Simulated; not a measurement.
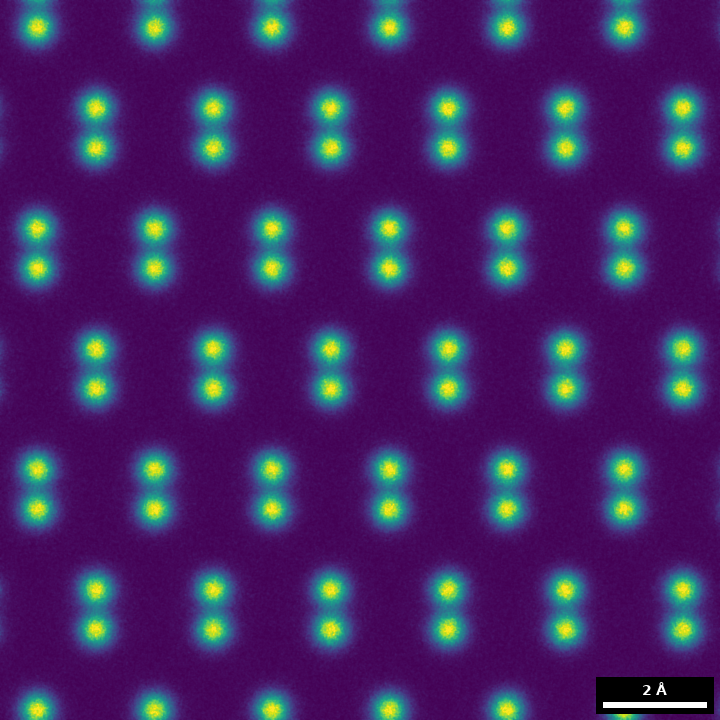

Dark-field STEM-like image of a crystal. Simulated incoherent Z contrast: every atom adds Z^1.7 spread by a probe of 0.50 Å full width; channelling and multiple scattering are left out. The probe carries 15 % of its weight in a tail 2.5 times as wide. Shot noise was added.

**Give the net of the columns and its spacings.**

The pattern repeats on a centred rectangular net of 2.3 × 4.7 Å.

**What is the plane group of the image?**

c2mm: perpendicular mirror lines on a centred net, with further twofold points between them.

**How many columns does the smallest repeating cell hold, and how many levels of brightness?**

2 columns in the primitive cell of 5.3 Å², all of one brightness.

The crystal is Ru (P6_3/mmc, No. 194) seen along [101]. Structure used: the geometry relaxed with DFT r2SCAN, scalar-relativistic, plane waves, PAW.

The r2SCAN cell relaxation behind this (2 atoms in its input) took 24 s (wall time) on one thread (processor not recorded). The program was a development build.
